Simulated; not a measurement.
## Single-point calculation of SrSi2

SrSi2 (6 atoms in the cell), computed with DFT PBEsol, scalar-relativistic, plane waves, PAW, no spin polarisation.

The structure derives from an entry of the Crystallography Open Database. Figures and captions count atoms from 1; the log counts them from 0 in places.

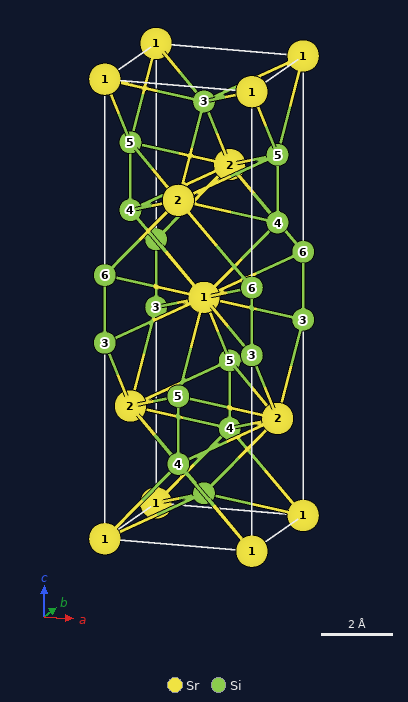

Fig. 1: The structure (ball-and-stick view of the cell 2 times as large as that of the calculation, set on its symmetry axes, seen slightly off an axis; atoms are numbered from 1 in the order of the input).

Input
```yaml
crystal:
  lattice:
    - [-2.2153906637, 2.2153906637, 6.7383322427]
    - [2.2153906637, -2.2153906637, 6.7383322427]
    - [2.2153906637, 2.2153906637, -6.7383322427]
  atoms:
    - { symbol: Sr, position: [0.0, 0.0, 0.0] }
    - { symbol: Sr, position: [0.75, 0.25, 0.5] }
    - { symbol: Si, position: [0.4262909101, 0.4262909101, 0.0] }
    - { symbol: Si, position: [0.1762909101, 0.6762909101, 0.5] }
    - { symbol: Si, position: [0.3237090899, 0.8237090899, 0.5] }
    - { symbol: Si, position: [0.5737090899, 0.5737090899, 0.0] }
basis:
  ecutwfc: 420
kpoints:
  mp_grid: { grid: [12, 12, 12] }
hamiltonian:
  xc: pbesol
scf:
  occupations: { method: gaussian, width: 0.15 }
output:
  forces: true
  stress: true
  eigenvalues: true
  write_density: true
  write_potential: true
  elf: true
  volumetric_format: npy
```

Run on 4 threads of AMD EPYC (Zen 5), 32 GiB of memory available, shared host.

Launch command:
```bash
dft run input.yaml --threads 4 --pin off --max-ram 8192MiB --backend cpu --events-out ev --progress --plain --runs-dir out
```

What the program printed
```
Engine: dft, x86_64-unknown-linux-gnu
Pseudopotentials: kind: paw
Pseudopotential: Sr, paw, valence charge 10, recommended cutoff 420 eV (normal), Sr.paw
Pseudopotential: Si, paw, valence charge 4, recommended cutoff 420 eV (normal), Si.paw
Functional definition: PBEsol
  exchange = pbesol_x
  correlation = pbesol_c
Crystal: 6 atoms, lattice volume = 132.286 Å³
Basis set: ecut = 420 eV, 2607 PW (Γ), exchange–correlation on 100×100×100 points (8 copies of the dense FFT grid, shifted against one another)
Bands: 24, of which v1, the nominal top of the filled ones, is band 18 counted from 1 (17 counted from 0)
Symmetry: 16 space group operations
Space group: I41/amd (ITA 141), of the structure as read, at distance tolerance 5.1e-5 Å
k-points: 163 of 1728
Non-local potential: Sr, projectors of the file, l = 0: 3, l = 1: 2, l = 2: 2
Non-local potential: Si, projectors of the file, l = 0: 2, l = 1: 2, l = 2: 2
PAW form: soft (Blöchl's): semilocal exchange-correlation on the pseudo side does not see the compensation charge
PAW frozen core: Sr, regenerated for the run's functional, and the local potential with it (the file was generated under x = pbe(κ = 0.804, μ = 0.2195149727645171), c = pbe(β = 0.06672455060314922))
PAW frozen core: Si, regenerated for the run's functional, and the local potential with it (the file was generated under x = pbe(κ = 0.804, μ = 0.2195149727645171), c = pbe(β = 0.06672455060314922))
PAW one-centre angular grid: Sr, 110 points (default); XC on 64 Gauss nodes
PAW one-centre angular grid: Si, 110 points (default); XC on 64 Gauss nodes
Initial density: superposition of atomic densities (neutral atoms: chi_scale 0, normalization atom), corrected by the library's trained network
Initial wavefunctions: pseudopotential atomic-orbital guess
Functional: x = pbesol(κ = 0.804, μ = 0.12345679012345678), c = pbesol(β = 0.046)
SCF iter   1: F=—  HF=-9471.463456 eV  |F-HF|=—  |Δ(HF+E_count)|=         —  Δρ=2.21e-3  dr2=7.45e-3  ethr=1.77e-3  ⟨swp⟩=9.6  Hψ=26015  notcnv=0
preconditioner: auto → Kerker (q_TF=auto, 2.196 Å⁻¹)  [metal: Δε(μ)=0.002 eV  Ē_g=11.513 eV  σ=0.150 eV  W_gap=0.01  n_scr=24 (ndim 8)  ℏωp=18.3 eV  f_vac=0.000  D(μ)=1.75/eV (n_scr^D=10)]
SCF iter   2: F=—  HF=-9471.463500 eV  |F-HF|=—  |Δ(HF+E_count)|=   4.38e-5  Δρ=1.34e-3  dr2=3.68e-3  ethr=2.07e-5  ⟨swp⟩=2.0  Hψ=7436  notcnv=0  defer=3
SCF iter   3: F=—  HF=-9471.462922 eV  |F-HF|=—  |Δ(HF+E_count)|=   5.78e-4  Δρ=2.66e-4  dr2=7.51e-5  ethr=1.02e-5  ⟨swp⟩=2.1  Hψ=5072  notcnv=0  defer=3
SCF iter   4: F=—  HF=-9471.462978 eV  |F-HF|=—  |Δ(HF+E_count)|=   5.55e-5  Δρ=1.19e-4  dr2=1.53e-5  ethr=2.09e-7  ⟨swp⟩=2.8  Hψ=6918  notcnv=0  defer=3
SCF iter   5: F=—  HF=-9471.462980 eV  |F-HF|=—  |Δ(HF+E_count)|=   2.05e-6  Δρ=2.06e-5  dr2=6.57e-7  ethr=4.24e-8  ⟨swp⟩=2.3  Hψ=5300  notcnv=0  defer=3
SCF iter   6: F=-9471.462980 eV  HF=-9471.462980 eV  |F-HF|=1.86e-8  |Δ(HF+E_count)|=   9.69e-8  Δρ=5.13e-6  dr2=6.41e-8  ethr=2.78e-10  ⟨swp⟩=14.6  Hψ=33974  notcnv=0
SCF 1 converged in 6 iterations: F = -9471.462980 eV  dr2 = 6.41e-8
  greatest PAW one-centre occupation: 0.986 electrons in one spin orbital (limit 2), on the Sr atom at site 1 (counted from 0), in its partial waves of l = 0
SCF converged after 6 iterations
Free energy (F): -9471.462980 eV
Harris-Foulkes:  -9471.462980 eV  (|F-HF|=1.86e-8)
Internal energy: -9471.443382 eV  (E = F + TS)
E sigma→0 (E₀):  -9471.453181 eV
Entropy (-TS):   -0.019598 eV (-3.266 meV/atom)
Fermi energy:    8.432688 eV
--- Per-component energies (eV) ---
  E_band       = -128.502425
  E_kinetic    = 659.131552
  E_local      = -1332.837835  (includes V_loc(G=0)·N_el)
  E_nonlocal   = 513.086585
  E_hartree    = 320.334852
  E_xc         = -566.244718
  E_vxc        = -515.742512  (∫ρ·V_xc dr)
  E_paw        = -7284.682774  (= ΣΔE_a)
  E_vpaw       = -92.810469  (= ΣTr[D̂ρ^β])
  E_aug_tail   = 0.000023  (compensation charges beyond the density's cutoff)
  E_ewald      = -1780.626005
  E_core_change = 0.394937  (= ΣΔE_core)
  E_smearing   = -0.019598  (= −TS)
  E_closure    = -0.000000  (closes the sum)
  Σ components = -9471.462980   (vs F -9471.462980, Δ=0.00e0)
--- Forces (eV/Å), atoms counted from 1 ---
  atom   1  Sr     0.00000000    -0.00000000     0.00000000
  atom   2  Sr    -0.00000000     0.00000000     0.00000000
  atom   3  Si     0.00000000     0.00000000    -5.76355944
  atom   4  Si    -0.00000000    -0.00000000    -5.76355944
  atom   5  Si     0.00000000     0.00000000     5.76355944
  atom   6  Si     0.00000000    -0.00000000     5.76355944
  max |Σ_I F_I| component: 3.30e-17 eV/Å
--- Stress (GPa, compression-positive) ---
       -1.992680       0.000000       0.000000
        0.000000      -1.992680       0.000000
        0.000000      -0.000000      24.022010
  P = ⅓ Tr σ = 6.6789 GPa (66.789 kbar)
--- Band table (eV; the first three rows and the last of 163) ---
  k-point 0: bands = ["-26.3712", "-26.3470", "-8.6827", "-8.4707", "-8.4707", "-8.4521", "-8.4521", "-8.3466", "-2.7449", "-0.4939", "0.7506", "5.5973", "5.5973", "5.8177", "6.5820", "6.6086", "6.6086", "8.4132", "8.9741", "10.4047", "10.4747", "10.7043", "10.7043", "10.9023"]
  k-point 1: bands = ["-26.3702", "-26.3469", "-8.6745", "-8.4816", "-8.4790", "-8.4681", "-8.4584", "-8.3463", "-2.6513", "-0.4656", "0.7754", "5.1222", "5.2293", "5.6334", "6.5173", "6.5488", "7.2033", "8.7776", "9.1848", "9.9336", "9.9486", "10.1534", "11.0537", "11.0754"]
  k-point 2: bands = ["-26.3675", "-26.3467", "-8.6530", "-8.5094", "-8.5061", "-8.4994", "-8.4740", "-8.3483", "-2.4037", "-0.4351", "0.8611", "4.4729", "4.6467", "5.1609", "6.4093", "6.4243", "8.1741", "8.5455", "9.5163", "9.7363", "9.7463", "10.2218", "10.5627", "11.4519"]
  k-point 162: bands = ["-26.3591", "-26.3591", "-8.5224", "-8.5224", "-8.5042", "-8.5042", "-8.4180", "-8.4180", "-1.9860", "-1.9860", "3.1426", "3.1426", "5.5012", "5.5012", "7.2066", "7.2066", "7.2958", "7.2958", "8.4772", "8.4772", "10.7855", "10.7855", "11.0787", "11.0787"]
```

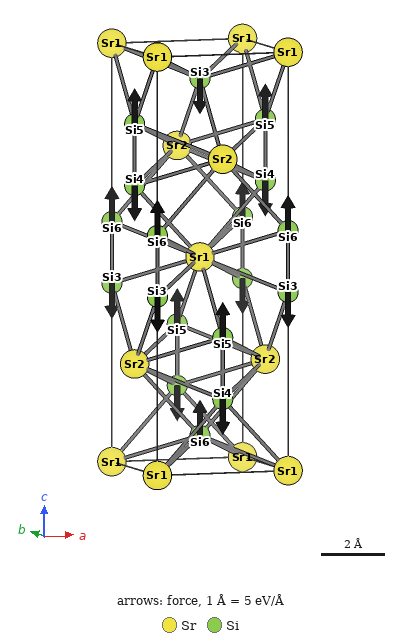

Fig. 2: Forces on the atoms as black arrows (ball-and-stick view of the cell 2 times as large as that of the calculation, set on its symmetry axes, seen slightly off an axis; atoms are numbered from 1 in the order of the input). The largest act on all 4 Si atoms (5.76 eV/Å). The geometry is not a stationary point of this energy.

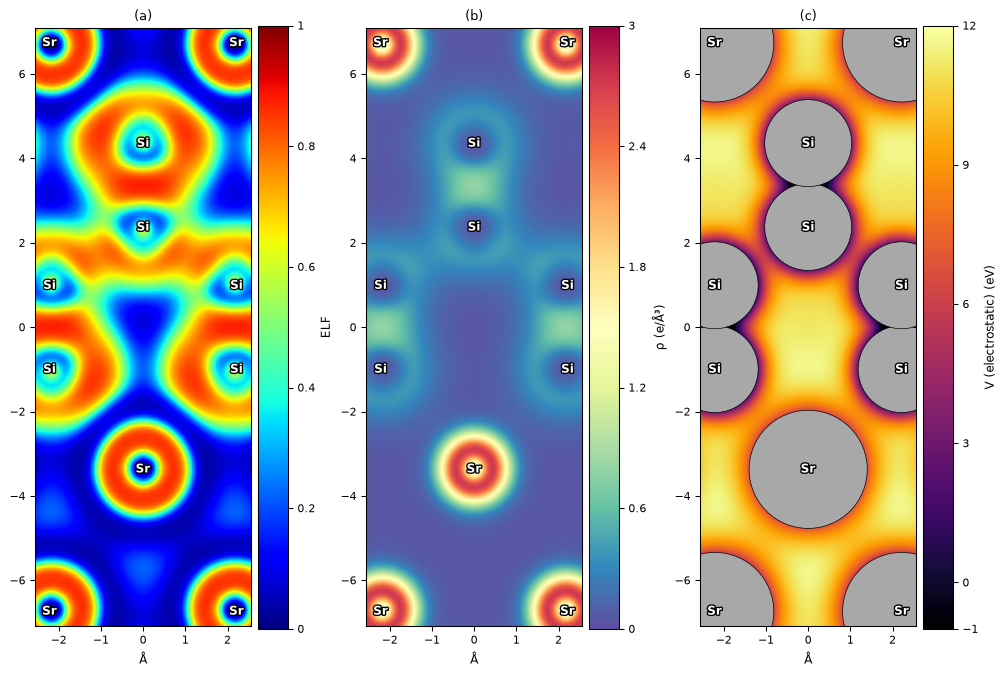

Fig. 3: (a) ELF; (b) valence charge density (pseudo); (c) electrostatic potential (local pseudopotential plus Hartree) felt by an electron on the (100) plane of the conventional cell. Grey discs, where drawn, cover atomic cores. Atoms in the plane: Sr and Si. Sr–Si (3.25 Å): ρ at the midpoint is about 0.12 e/Å³; the ELF peaks at about 0.80 in the valence shell of Si, 1.0 Å from its nucleus, and drops to about 0.10 between the two atoms; no shared pair; the contact is polar. Away from the nuclei the density in this plane falls to 0.04 e/Å³ at its lowest. The strong features right at Sr lie inside the PAW spheres (semicore, d or f shells) and say nothing about bonding. Outside the cores the potential energy rises away from the atoms and is highest about 2.2 Å from the nearest atoms; outside the discs it spans about 13 eV, and its zero is arbitrary. The fields are those of the smooth PAW valence density.

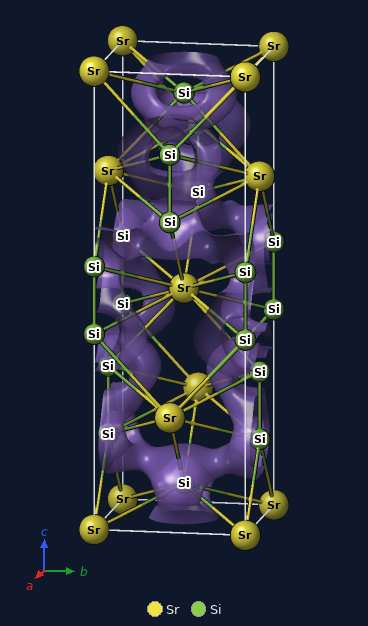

Fig. 4: Isosurface of the ELF at 0.7 (purple), seen slightly off an axis. Only the valence region is drawn (cores and ρ < 0.01 e/Å³ removed). Sticks mark near contacts. The outline is the cell set on symmetry axes. The ELF exceeds this value in one network that runs through the whole crystal, counted in one cell of 12 atoms. Sr–Si (3.25 Å): the ELF peaks at about 0.80 in the valence shell of Si, 1.0 Å from its nucleus, and drops to about 0.10 between the two atoms; no shared pair; the contact is polar.

Results in brief

| quantity | value |
| --- | --- |
| outcome | converged |
| space group (tolerance 0.01 Å) | I4₁/amd (141) |
| electrons treated | 36 |
| free energy | −9471.4630 eV |
| Fermi energy | 8.433 eV |
| gap on the k-point mesh | none (metallic) |
| pressure | 6.68 GPa |
| largest force (length of the vector) | 5.764 eV/Å |
| wall time | 4.1 s (CPU time 15 s) |
| peak memory | 0.81 GiB |
